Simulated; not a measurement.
```
Ca Co As
1.0
     3.97288    0.00000    0.00000
     0.00000    3.97288    0.00000
     0.00000    0.00000    9.95384
Ca Co As
2 4 4
Direct
  0.00000 0.00000 0.00000
  0.50000 0.50000 0.50000
  0.00000 0.50000 0.25000
  0.50000 0.00000 0.75000
  0.50000 0.00000 0.25000
  0.00000 0.50000 0.75000
  0.00000 0.00000 0.36563
  0.50000 0.50000 0.86563
  0.00000 0.00000 0.63437
  0.50000 0.50000 0.13437
```

Space group I4/mmm; a structure from a database of computed crystals, not necessarily the ambient phase; changed on purpose from its base cell (volume × 0.97, shape and atoms relaxed); computed pressure about 3 GPa in this cell; spin-polarised.

Method: DFT r2SCAN, scalar-relativistic, plane waves, PAW.

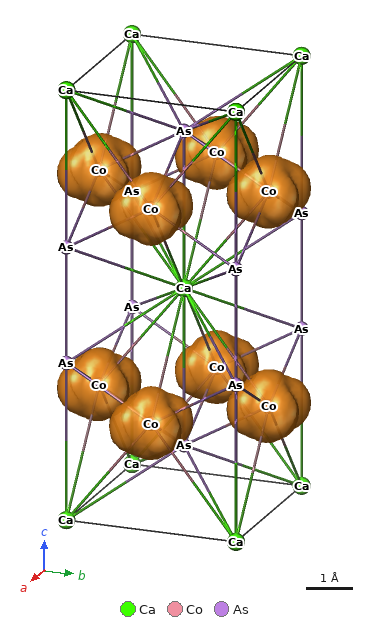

CaCo$_{2}$As$_{2}$. Isosurface of the magnetisation density (up minus down) at +0.05 e/Å³ (orange), seen at an oblique angle. Sticks mark near contacts.

Core electrons are frozen (PAW), and the valence fields are smoothed inside the atomic spheres.

Q: Which atoms carry the moments, and with what signs?

A: The spin density sits on Co: +0.8 μB (×4) in one cell of 10 atoms: parallel moments (a ferromagnetic arrangement) in this solution. The cell of the calculation (5 atoms) carries 1.6 μB of net spin moment.

Timing: the r2SCAN fixed-volume relaxation behind this (5 atoms in its input) took 7.5 min (wall time) on 2 threads of virtual AMD Turin (Zen 5), with a peak memory of 1.7 GiB. Launch command: `dft run input.yaml --threads 2 --pin off --max-ram 5120MiB --backend cpu --events-out ev --progress --plain --runs-dir out`. The host was shared, so the time is rough. The program was a development build.
